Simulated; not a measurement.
Run report: Ge48N, single-point calculation (part 2 of 2)

Ge48N (defect cell, 49 atoms in the cell); DFT PBE, scalar-relativistic, plane waves, PAW, spin-polarised; cutoff 420 eV, 2×2×2 k-mesh, Gaussian smearing of 0.05 eV, collinear spins. The structure derives from a Materials Project entry.

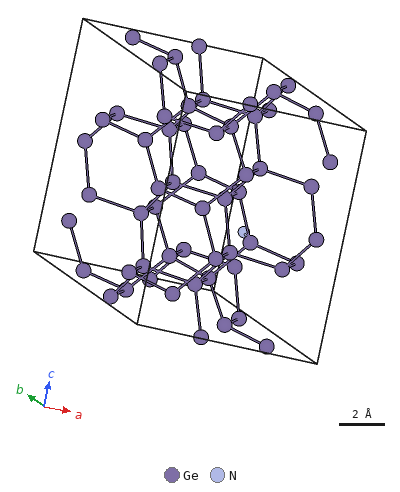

**Figure 1.** The input geometry (ball-and-stick view of the cell of the calculation, seen at an oblique angle). An atom can appear more than once, as a periodic image.

The program's output, continued:
```
  k-point 0 ↑: bands = ["-16.3709", "-16.3687", "-16.3641", "-16.3633", "-16.3626", "-16.3590", "-16.3551", "-16.3524", "-16.3494", "-16.3465", ... 147 levels left out ..., "-16.0865", "-16.0862", "-16.0831", "-16.0823", "-16.0788", "-16.0768", "-16.0749", "-16.0737", "-16.0734", "-16.0726", "-16.0721", "-16.0688", "-16.0638", "-16.0630", "-16.0620", "-16.0618", "-16.0613", "-16.0590", "-16.0546", "-16.0538", "-16.0525", "-16.0507", "-16.0484", "-16.0466", "-16.0425", "-16.0415", "-16.0411", "-16.0388", "-16.0381",
      "-16.0341", "-16.0328", "-16.0310", "-16.0295", "-16.0286", "-16.0278", "-16.0267", "-16.0246", "-16.0243", "-16.0236", "-16.0156", "-16.0146", "-16.0139", "-16.0110", "-16.0105", "-16.0091", "-16.0087", "-16.0062", "-16.0055", "-16.0051", "-16.0033", "-16.0028", "-15.9996", "-15.9980", "-15.9977", "-15.9890", "-15.9883", "-15.9881", "-15.9827", "-15.9820", "-15.9819", "-15.9810", "-15.9809", "-15.9802", "-15.9753", "-15.9743", "-15.9727", "-15.9712", "-15.9706", "-15.9640",
      "-15.9630", "-15.9564", "-15.9538", "-15.9504", "-15.9501", "-15.9387", "-15.9297", "-15.9134", "-15.9091", "-15.9022", "-15.8900", "-15.8875", "-15.8853", "-15.8850", "-6.6498", "-4.1738", "-3.3919", "-3.2627", "-2.8603", "-2.6816", "-2.6677", "-2.6571", "-2.6534", "-2.6472", "-2.6319", "-2.3966", "-2.2127", "-2.0483", "-1.6852", "-1.6628", "-1.6444", "-1.5108", "-1.3731", "-1.3560", "-1.3535", "-1.3488", "-1.2695", "-0.7560", "-0.4506", "-0.2308",
      "0.3019", "0.6013", "0.6651", "0.6813", "0.7041", "0.8028", "0.8728", "0.9574", "0.9730", "0.9922", "1.6671", "1.7961", "2.1072", "2.4050", "2.4111", "2.4167", "2.4217", "2.4258", "2.4586", "2.8854", "3.5309", "3.5612", "3.6848", "4.0512", "4.0525", "4.0752", "4.2943", "4.6345", "4.8728", "4.9967", "5.0262", "5.0891", "5.2700", "5.3141", "5.3370", "5.3434", "5.4240", "5.5404", "5.6222", "5.7893",
      "5.8015", "5.8087", "5.8256", "5.8389", "5.8615", "5.8688", "5.8746", "5.9125", "5.9465", "5.9512", "5.9583", "5.9782", "5.9966", "6.0047", "6.0143", "6.0347", "6.0847", "6.1264", "6.1326", "6.1586", "6.7558", "6.8164", "6.8261", "7.0362", "7.0397", "7.0429", "7.1066", "7.1448", "7.2755", "8.0048", "8.2379", "8.4246", "8.6114", "8.6568", "8.6687", "9.0530", "9.1129", "9.2548", "9.2561", "9.2713",
      "10.1376", "10.1578", "10.2190", "10.4961", "10.6661", "10.6817", "10.7005", "10.7164", "10.7568", "10.7637", "10.7801"]
  k-point 1 ↑: bands = ["-16.3704", "-16.3680", "-16.3635", "-16.3631", "-16.3625", "-16.3603", "-16.3534", "-16.3519", "-16.3496", "-16.3480", ... 147 levels left out ..., "-16.0891", "-16.0872", "-16.0845", "-16.0835", "-16.0804", "-16.0777", "-16.0764", "-16.0748", "-16.0739", "-16.0729", "-16.0726", "-16.0715", "-16.0684", "-16.0674", "-16.0651", "-16.0647", "-16.0607", "-16.0602", "-16.0578", "-16.0556", "-16.0509", "-16.0504", "-16.0502", "-16.0464", "-16.0435", "-16.0434", "-16.0419", "-16.0363", "-16.0348",
      "-16.0340", "-16.0334", "-16.0304", "-16.0301", "-16.0288", "-16.0275", "-16.0270", "-16.0262", "-16.0233", "-16.0216", "-16.0182", "-16.0179", "-16.0149", "-16.0126", "-16.0095", "-16.0074", "-16.0071", "-16.0042", "-16.0034", "-16.0028", "-16.0000", "-15.9993", "-15.9992", "-15.9976", "-15.9943", "-15.9896", "-15.9888", "-15.9854", "-15.9842", "-15.9827", "-15.9827", "-15.9824", "-15.9815", "-15.9808", "-15.9765", "-15.9750", "-15.9736", "-15.9718", "-15.9709", "-15.9638",
      "-15.9633", "-15.9562", "-15.9520", "-15.9511", "-15.9499", "-15.9391", "-15.9297", "-15.9134", "-15.9091", "-15.9022", "-15.8900", "-15.8875", "-15.8854", "-15.8851", "-6.6497", "-4.0404", "-3.8671", "-2.9927", "-2.8610", "-2.8549", "-2.7252", "-2.4100", "-2.3511", "-2.2681", "-2.1387", "-2.1153", "-2.0876", "-2.0850", "-2.0800", "-2.0742", "-2.0384", "-2.0226", "-1.9724", "-1.9519", "-1.1681", "-0.7747", "-0.6617", "-0.4017", "-0.3427", "-0.1929",
      "0.0214", "0.0294", "0.1702", "0.8998", "0.9793", "1.2063", "1.3929", "1.3943", "1.3988", "1.4043", "1.4153", "1.4235", "1.6500", "1.6677", "2.1076", "2.1252", "2.2903", "2.6383", "2.7405", "2.7636", "2.9807", "3.8806", "3.9775", "4.0726", "4.0953", "4.2054", "4.3169", "4.5194", "4.6045", "4.8554", "5.1973", "5.3129", "5.3697", "5.5138", "5.6010", "5.6086", "5.6199", "5.6259", "5.6611", "5.6612",
      "5.6725", "5.6874", "5.7157", "5.7275", "5.8026", "5.8544", "5.8969", "5.9031", "5.9321", "5.9844", "5.9988", "6.0668", "6.0897", "6.1093", "6.1188", "6.1546", "6.1651", "6.2054", "6.2618", "6.3172", "6.4754", "6.4787", "6.5424", "6.7054", "6.7510", "6.7553", "7.1744", "7.2055", "7.7585", "7.7789", "8.1580", "8.1727", "8.1896", "9.5474", "9.6390", "9.6429", "9.6706", "9.6862", "9.7070", "9.7760",
      "9.7927", "9.7967", "9.8378", "9.8908", "9.9038", "9.9737", "10.0552", "10.0763", "10.3468", "10.4940", "10.5291"]
  k-point 2 ↑: bands = ["-16.3674", "-16.3669", "-16.3642", "-16.3635", "-16.3584", "-16.3568", "-16.3557", "-16.3555", "-16.3528", "-16.3522", ... 147 levels left out ..., "-16.0878", "-16.0858", "-16.0836", "-16.0823", "-16.0800", "-16.0790", "-16.0774", "-16.0767", "-16.0756", "-16.0744", "-16.0739", "-16.0706", "-16.0676", "-16.0673", "-16.0646", "-16.0632", "-16.0615", "-16.0581", "-16.0571", "-16.0543", "-16.0533", "-16.0504", "-16.0496", "-16.0471", "-16.0450", "-16.0449", "-16.0425", "-16.0386", "-16.0383",
      "-16.0352", "-16.0323", "-16.0305", "-16.0299", "-16.0279", "-16.0275", "-16.0252", "-16.0242", "-16.0221", "-16.0197", "-16.0183", "-16.0168", "-16.0161", "-16.0147", "-16.0110", "-16.0098", "-16.0080", "-16.0064", "-16.0033", "-16.0023", "-16.0001", "-15.9970", "-15.9959", "-15.9946", "-15.9941", "-15.9909", "-15.9902", "-15.9886", "-15.9878", "-15.9853", "-15.9842", "-15.9837", "-15.9831", "-15.9779", "-15.9770", "-15.9745", "-15.9740", "-15.9714", "-15.9603", "-15.9598",
      "-15.9583", "-15.9570", "-15.9542", "-15.9531", "-15.9480", "-15.9451", "-15.9289", "-15.9120", "-15.9096", "-15.9035", "-15.8897", "-15.8873", "-15.8857", "-15.8852", "-6.6482", "-3.8659", "-3.7354", "-3.4101", "-3.2768", "-2.6794", "-2.6294", "-2.5970", "-2.5592", "-2.5207", "-2.3975", "-2.2298", "-2.1307", "-2.1179", "-1.9784", "-1.9006", "-1.6570", "-1.4408", "-1.3239", "-1.3035", "-1.1738", "-1.0541", "-0.9980", "-0.9549", "-0.2345", "-0.0176",
      "0.2557", "0.3011", "0.3850", "0.5175", "0.5937", "0.6177", "0.8305", "1.0729", "1.3111", "1.4551", "1.6145", "1.6735", "1.8045", "1.8178", "2.1053", "2.1706", "2.2447", "2.2559", "2.6973", "3.5772", "3.9161", "4.1248", "4.1617", "4.2456", "4.2618", "4.2886", "4.4022", "4.4280", "4.4955", "4.5296", "4.7143", "4.7354", "4.9693", "5.0452", "5.2237", "5.2430", "5.2596", "5.3765", "5.3973", "5.4381",
      "5.4561", "5.4906", "5.5160", "5.5724", "5.5972", "5.6285", "5.7559", "5.9624", "6.1332", "6.2249", "6.2366", "6.2917", "6.3884", "6.4152", "6.4536", "6.4874", "6.5226", "6.5896", "6.6204", "6.6573", "6.6906", "6.7210", "6.7921", "7.0380", "7.0875", "7.1374", "7.3718", "7.3980", "7.4625", "7.5260", "7.7177", "7.8210", "8.1327", "9.1497", "9.2995", "9.3521", "9.4238", "9.5122", "9.6036", "9.9222",
      "9.9814", "10.0712", "10.1078", "10.1361", "10.1534", "10.2109", "10.2472", "10.2782", "10.3353", "10.4171", "10.5626"]
  k-point 7 ↓: bands = ["-16.3711", "-16.3662", "-16.3637", "-16.3632", "-16.3618", "-16.3579", "-16.3576", "-16.3538", "-16.3512", "-16.3495", ... 147 levels left out ..., "-16.0830", "-16.0819", "-16.0806", "-16.0799", "-16.0784", "-16.0775", "-16.0744", "-16.0734", "-16.0707", "-16.0703", "-16.0678", "-16.0668", "-16.0647", "-16.0624", "-16.0607", "-16.0607", "-16.0592", "-16.0575", "-16.0553", "-16.0540", "-16.0534", "-16.0519", "-16.0494", "-16.0490", "-16.0446", "-16.0439", "-16.0373", "-16.0361", "-16.0348",
      "-16.0315", "-16.0313", "-16.0295", "-16.0266", "-16.0259", "-16.0247", "-16.0246", "-16.0242", "-16.0212", "-16.0206", "-16.0189", "-16.0171", "-16.0148", "-16.0099", "-16.0097", "-16.0080", "-16.0055", "-16.0053", "-16.0047", "-16.0033", "-16.0028", "-16.0021", "-15.9996", "-15.9975", "-15.9946", "-15.9898", "-15.9878", "-15.9870", "-15.9866", "-15.9851", "-15.9840", "-15.9810", "-15.9785", "-15.9774", "-15.9750", "-15.9705", "-15.9699", "-15.9693", "-15.9664", "-15.9620",
      "-15.9618", "-15.9524", "-15.9500", "-15.9469", "-15.9466", "-15.9392", "-15.9284", "-15.9080", "-15.9074", "-15.9003", "-15.8883", "-15.8847", "-15.8841", "-15.8804", "-6.2953", "-3.5633", "-3.4988", "-3.3881", "-3.3749", "-3.3525", "-3.0611", "-2.7252", "-2.6661", "-2.6504", "-2.4451", "-2.2691", "-2.0375", "-1.7215", "-1.4974", "-1.4175", "-1.2838", "-1.2816", "-1.2520", "-1.1542", "-1.1517", "-1.1500", "-0.8606", "-0.6231", "-0.2438", "-0.1638",
      "-0.0568", "0.2050", "0.3871", "0.4152", "0.4224", "0.6125", "0.6180", "0.6352", "0.6367", "0.7055", "1.5548", "1.6072", "1.8499", "2.2381", "2.4305", "2.4341", "2.7332", "3.3577", "3.7994", "3.9095", "3.9247", "4.0061", "4.0426", "4.0739", "4.0791", "4.1081", "4.1295", "4.1475", "4.2279", "4.2359", "4.2380", "4.2770", "4.6577", "5.0815", "5.1707", "5.1879", "5.2362", "5.3199", "5.4420", "5.4729",
      "5.6641", "5.7496", "5.8097", "5.8491", "5.8874", "5.8893", "5.9118", "5.9289", "5.9910", "6.0294", "6.0898", "6.1131", "6.3076", "6.3541", "6.4837", "6.5463", "6.5991", "6.8338", "6.9701", "6.9755", "6.9816", "6.9975", "7.0377", "7.0673", "7.0965", "7.1361", "7.2231", "7.4050", "7.5126", "7.6682", "7.6951", "7.7861", "8.5291", "9.0197", "9.1206", "9.1525", "9.1920", "9.2145", "9.3720", "9.7599",
      "9.9691", "10.0762", "10.1796", "10.2184", "10.2390", "10.4767", "10.5746", "10.6442", "10.7211", "10.7683", "10.7846"]
--- Löwdin populations: 49 sites ---
  site symbol       q [e]    m [muB]
     0     Ge     13.9732     0.0024
     1     Ge     13.9808     0.0125
     2     Ge     13.9759     0.0083
     3     Ge     13.9497    -0.0008
     4     Ge     13.9793    -0.0002
     5     Ge     13.6262    -0.0078
     6     Ge     13.9493    -0.0007
     7     Ge     13.9760     0.0082
     8     Ge     13.9731     0.0023
     9     Ge     13.9808     0.0124
    10     Ge     13.9777     0.0009
    11     Ge     13.9778     0.0009
    12     Ge     13.9762     0.0019
    13     Ge     13.9855     0.0015
    14     Ge     13.9836     0.0176
    15     Ge     13.9726     0.0344
    16     Ge     13.9731     0.0001
    17     Ge     14.0190    -0.0012
    18     Ge     13.9724     0.0341
    19     Ge     13.9837     0.0178
    20     Ge     13.9762     0.0019
    21     Ge     13.9856     0.0015
    22     Ge     13.9774     0.0034
    23     Ge     13.9775     0.0034
    24     Ge     13.9807     0.0125
    25     Ge     13.9732     0.0024
    26     Ge     13.9497    -0.0008
    27     Ge     13.9759     0.0083
    28     Ge     13.6262    -0.0078
    29     Ge     13.9793    -0.0002
    30     Ge     13.9760     0.0082
    31     Ge     13.9493    -0.0007
    32     Ge     13.9808     0.0125
    33     Ge     13.9730     0.0023
    34     Ge     13.9777     0.0009
    35     Ge     13.9777     0.0009
    36     Ge     13.9762     0.0019
    37     Ge     13.9855     0.0015
    38     Ge     13.9836     0.0177
    39     Ge     13.9727     0.0344
    40     Ge     13.9731     0.0001
    41     Ge     14.0190    -0.0012
    42     Ge     13.9722     0.0342
    43     Ge     13.9836     0.0177
    44     Ge     13.9762     0.0019
    45     Ge     13.9856     0.0015
    46     Ge     13.9774     0.0034
    47     Ge     13.9775     0.0034
    48      N      5.7319     0.3940
  spilling = 0.001571 (of n_electrons = 677.000000)
--- Band densities, each state counted as filled ---
  window                                       electrons  max residual (eV)  cut levels
  e_range: [-0.25, 0.25]             0.625000 + 1.625000             1.5e-6           0
  e_range: [-1.2, 0]                 6.000000 + 5.375000             2.4e-6           0
  e_range: [0, 1.2]                  5.625000 + 6.250000             1.8e-6           0
```

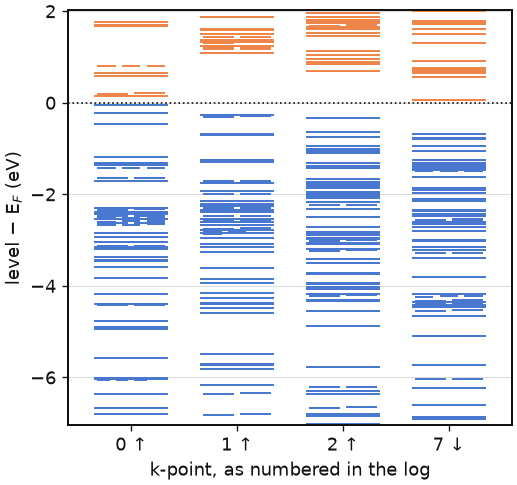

**Figure 2.** Kohn–Sham levels near the Fermi level (dotted) at the few k-points that the log prints; levels within 0.02 eV of each other stand side by side. The system is metallic on the full mesh.

Results in brief:

| quantity | value |
| --- | --- |
| outcome | converged |
| electrons treated | 677 |
| free energy | −206539.1232 eV |
| Fermi energy | 8.465 eV |
| gap on the k-point mesh | none (metallic) |
| net moment of the cell | 0.72 μB |
| integrated absolute moment | 0.81 μB |
| largest force (length of the vector) | 0.009 eV/Å |
| hardware | 8 threads of Arm Neoverse V2, 24 GiB of memory available, shared host |
| wall time | 6.9 min (CPU time 53 min) |
| peak memory | 15 GiB |

Notes on the run: no lower state was ruled out.
